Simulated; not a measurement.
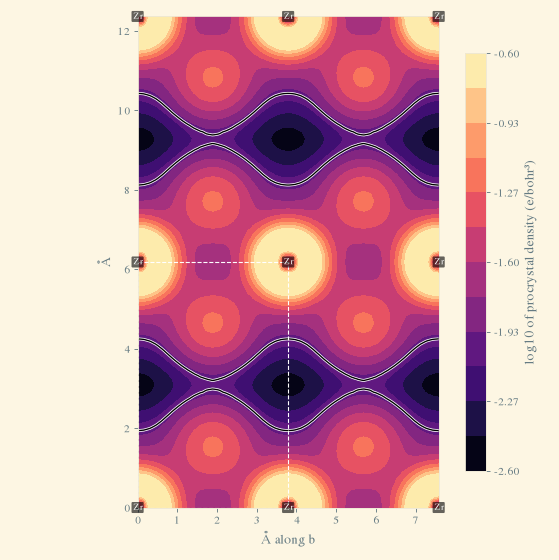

Procrystal electron density of ZrSe₂ (P-3m1, No. 164), computed on the section x = 0.000 (parallel to b and c; the dashed line is one cell). It is the sum of the densities of spherically averaged neutral Hartree-Fock atoms, not a self-consistent density. The black line is the 0.01 e/bohr³ contour that bounds the voids. From Rb on the atoms have core potentials, so only their outer electrons count. The usual level for crystal voids is 0.002 e/bohr³; this crystal has almost no region below it, so a higher level is used, which marks the interstitial space of lowest density.

Origin of the cell: a calculation's input that goes back to an entry of the Crystallography Open Database (an earlier step may have relaxed or displaced it).

Space group P-3m1 (No. 164). a = 3.789 Å, b = 3.789 Å, c = 6.181 Å, α = 90.00°, β = 90.00°, γ = 120.00°
```tsv
atom	site	symmetry	x	y	z
Zr	1a	-3m.	0.0000	0.0000	0.0000
Se	2d	3m.	0.3333	0.6667	0.2537
```

Question: What share of the cell is void by this measure?

Answer: The voids take about 18 % of the cell (14 Å³ of 76.9 Å³) and are bounded by about 36 Å² of surface per cell.

Question: What shape does the empty space take in three dimensions?

Answer: Where they connect, they form a two-dimensional network in layers parallel to (001).

Question: How low does the density fall, and where?

Answer: To about 0.0032 e/bohr³ near 0.00, 0.00, 0.50 (fractional), 2.7 Å from the nearest nucleus.

Question: At what density do the voids first join through the crystal?

Answer: At about 0.0062 e/bohr³, as a two-dimensional network in layers parallel to (001).

Time and hardware: the calculation behind this (3 atoms in its input) needed 22 s on 4 threads of AMD EPYC 7R13 (Zen 3), with a peak memory of 0.57 GiB. Command: `dft run input.yaml --threads 4 --pin off --max-ram 5529MiB --backend cpu --events-out ev --progress --plain --runs-dir out`. The host was shared, and the program was a development build.
